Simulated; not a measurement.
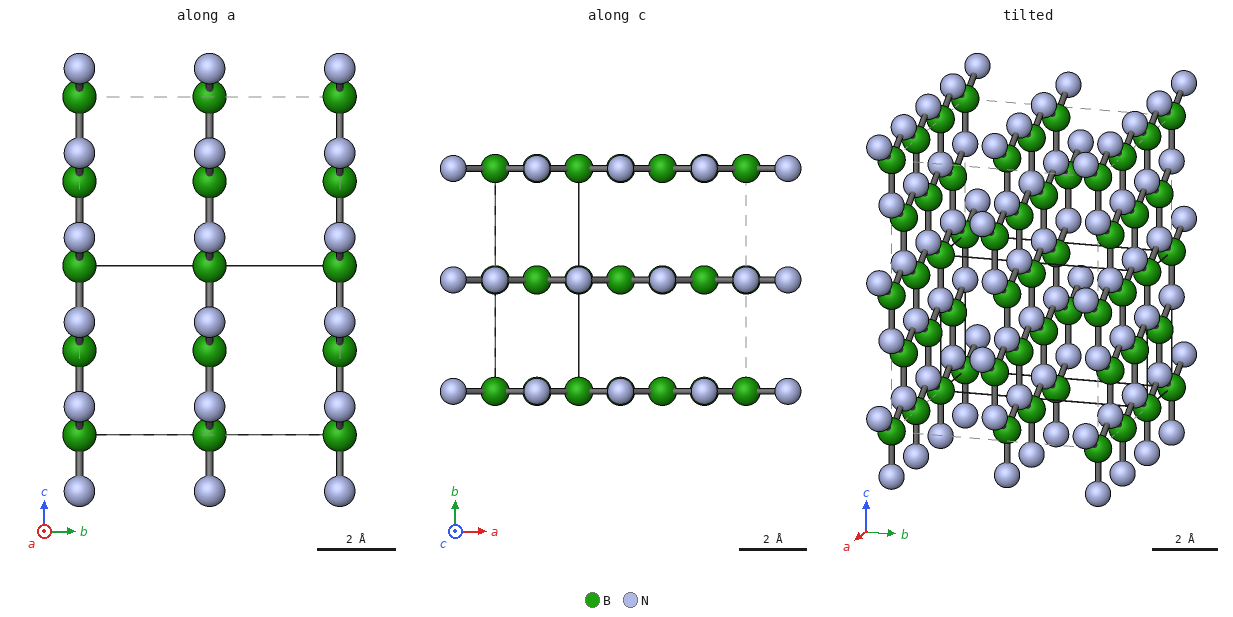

Crystal structure, ball-and-stick style, seen along the a axis, along the c axis and slightly off an axis. The picture spans 3×1×2 cells, one conventional unit cell being drawn with solid lines. A few atoms beyond the faces are included.

Formula: BN. It takes space group Fmm2 (No. 42) on a face-centred orthorhombic lattice. Cell content: 4 B, 4 N, that is 4 formula units. Around each B lie three N in a trigonal planar arrangement at about 1.4 Å. About every N there are three B in a trigonal planar arrangement at about 1.4 Å. The contacts within bonding distance build BN layers parallel to (010).

The cell started as a structure based on an entry of the Materials Project. This is the structure after a relaxation with DFT PBE+D3(BJ), scalar-relativistic, plane waves, PAW.

Run time: a run of the PBE+D3(BJ) cell relaxation behind this (2 atoms in its input) needed 13 s of wall time on 2 threads of Intel Xeon 6975P-C (Granite Rapids), with a peak memory of 0.4 GiB. The host was shared, so the time is rough. The program was a development build.
